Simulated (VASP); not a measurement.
# A series of single points on PtSeS

System: PtSeS (3 atoms in the cell).
Method: Kohn-Sham DFT of a periodic cell, PBE, VASP PAW PBE potentials, recommended, no spin polarisation (VASP 6.6.1).

The 7 runs differ only in the geometry, by an even scaling of the cell at fixed fractional positions. The structure derives from a Materials Project entry.

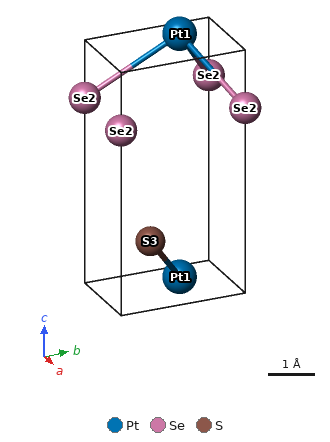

Figure 1. The structure of run 4 (ball-and-stick view of the cell of the calculation, seen slightly off an axis; atoms are numbered from 1 in the order of the input).

## INCAR of run 4
```
SYSTEM = PtSeS
ALGO = Normal
EDIFF = 1E-7
ENCUT = 520
GGA = PE
ISIF = 2
ISMEAR = -1
LASPH = .True.
LCHARG = .True.
LELF = .True.
LREAL = .False.
LVHAR = .True.
LWAVE = .False.
NBANDS = 18
NELM = 100
PREC = Accurate
SIGMA = 0.05
```

## KPOINTS of run 4
```
k-points
0
Gamma
  8 8 5
  0 0 0
```

## POSCAR of run 4
```
PtSeS
1.0
    3.6824833998      0.0000000000      0.0000000000
   -1.8412416999      3.1891241733      0.0000000000
    0.0000000000      0.0000000000      5.4263800000
Pt Se S
1 1 1
Direct
    0.3333333333      0.6666666667      0.0080690000
    0.0000000000      0.0000000000      0.7616700000
    0.6666666667      0.3333333333      0.2302610000
```

Command:
```bash
cat potpaw_PBE.64/Pt/POTCAR potpaw_PBE.64/Se/POTCAR potpaw_PBE.64/S/POTCAR > POTCAR
mpirun -np 1 vasp_std > vasp.out
```

Run 2 has the same physical settings and fractional positions; its lattice vectors (Å) are:
```
   3.632714    0.000000    0.000000
  -1.816357    3.146023    0.000000
   0.000000    0.000000    5.353042
```

## Results, with one run withheld

| run | volume per atom (Å³) | free energy per atom, from the lowest run given (meV) | pressure (GPa) | gap on the mesh (eV) |
| --- | --- | --- | --- | --- |
| 1 | 19.968 | 24.34 | 7.25 | 0.62 |
| 2 | 20.393 | ? | ? | ? |
| 3 | 20.817 | 1.19 | 1.61 | 0.56 |
| 4 | 21.242 | 0.00 | −0.75 | 0.54 |
| 5 | 21.667 | 4.71 | −2.85 | 0.51 |
| 6 | 22.092 | 14.65 | −4.70 | 0.49 |
| 7 | 22.517 | 29.23 | −6.35 | 0.47 |

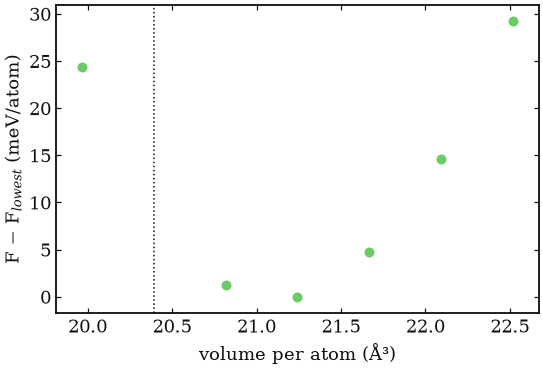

Figure 2. Free energy per atom of the runs given; the dotted line marks run 2.

Estimate the energy of run 2 from the others.

A cubic polynomial in V^(−2/3) (the Birch–Murnaghan form), fitted to the 6 runs given, misses them by under 0.01 meV per atom. With x = V^(−2/3) − 0.12991 Å⁻², it reads F = 0.7197 − 1998.3 x + 9.795e+05 x² + 3.6764e+06 x³ (meV per atom). At run 2 it gives 9.01 meV per atom, and the run itself gives 9.03. The slope of the fit gives a pressure −dF/dV of 4.31 GPa there, and the run prints 4.26 GPa. The fit has its minimum at 21.109 Å³ per atom, where V d²F/dV² gives 115 GPa. Cell shape and fractional positions are held, so this is the stiffness under even scaling; the relaxed bulk modulus wasn't computed and can be far lower in a crystal of layers, chains or molecules like this one. The gap on the mesh goes, without turning, from 0.62 eV in run 1 to 0.47 eV in run 7; run 2 has 0.59 eV. These are gaps of this functional on this mesh, which can miss the band edges; they aren't the measured gap.

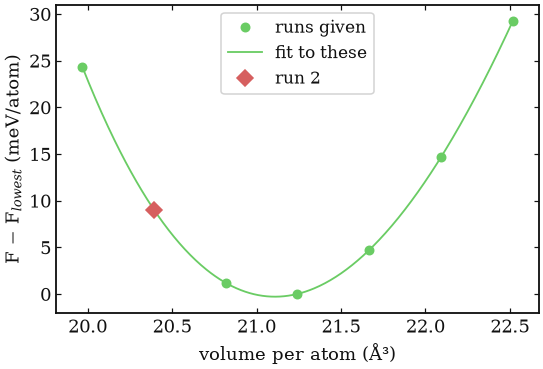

Figure 3. The fit and the withheld run.

## OSZICAR and lines of OUTCAR (run 2)
```
N       E                     dE             d eps       ncg     rms          rms(c)
DAV:   1     0.108717529753E+03    0.10872E+03   -0.10239E+04  1440   0.109E+03
DAV:   2    -0.109763962539E+02   -0.11969E+03   -0.11623E+03  1818   0.212E+02
DAV:   3    -0.158419077746E+02   -0.48655E+01   -0.48301E+01  1786   0.438E+01
DAV:   4    -0.158852122263E+02   -0.43304E-01   -0.43288E-01  1818   0.449E+00
DAV:   5    -0.158858950631E+02   -0.68284E-03   -0.68279E-03  1798   0.545E-01    0.154E+01
DAV:   6    -0.150151898534E+02    0.87071E+00   -0.50299E+00  1498   0.218E+01    0.935E+00
DAV:   7    -0.148087545814E+02    0.20644E+00   -0.10163E+00  1492   0.997E+00    0.486E+00
DAV:   8    -0.147913749729E+02    0.17380E-01   -0.63343E-02  1606   0.181E+00    0.104E+00
DAV:   9    -0.147886908844E+02    0.26841E-02   -0.92982E-03  1788   0.931E-01    0.187E-01
DAV:  10    -0.147888691647E+02   -0.17828E-03   -0.11694E-03  1682   0.215E-01    0.112E-01
DAV:  11    -0.147889657308E+02   -0.96566E-04   -0.12623E-04  1694   0.691E-02    0.372E-02
DAV:  12    -0.147889671852E+02   -0.14544E-05   -0.13780E-05  1828   0.233E-02    0.149E-02
DAV:  13    -0.147889704162E+02   -0.32310E-05   -0.47750E-06  1624   0.143E-02    0.352E-03
DAV:  14    -0.147889709620E+02   -0.54583E-06   -0.54077E-07  1856   0.510E-03    0.220E-03
DAV:  15    -0.147889710176E+02   -0.55516E-07   -0.63406E-08  1306   0.192E-03
   1 F= -.14788971E+02 E0= -.14788915E+02  d E =-.112976E-03
[... from OUTCAR:]
  free energy    TOTEN  =       -14.78897102 eV
  energy without entropy =      -14.78885804  energy(sigma->0) =      -14.78891453
 E-fermi :   6.0685     XC(G=0): -10.2797     alpha+bet :-10.9508
  free  energy   TOTEN  =       -14.7889710176 eV
  energy  without entropy=      -14.7888580418  energy(sigma->0) =      -14.78891453
```

Notes: Spin–orbit coupling is left out, which matters for Pt.

Wall-clock times with 3 atoms in the input: PBE equation of state (6 runs), 18 to 21 s each; PBE single point, 22 s. They ran on one MPI rank of Intel Xeon 6975P-C (Granite Rapids). The times give a sense of scale, and aren't a controlled comparison. The hosts were shared with other jobs.
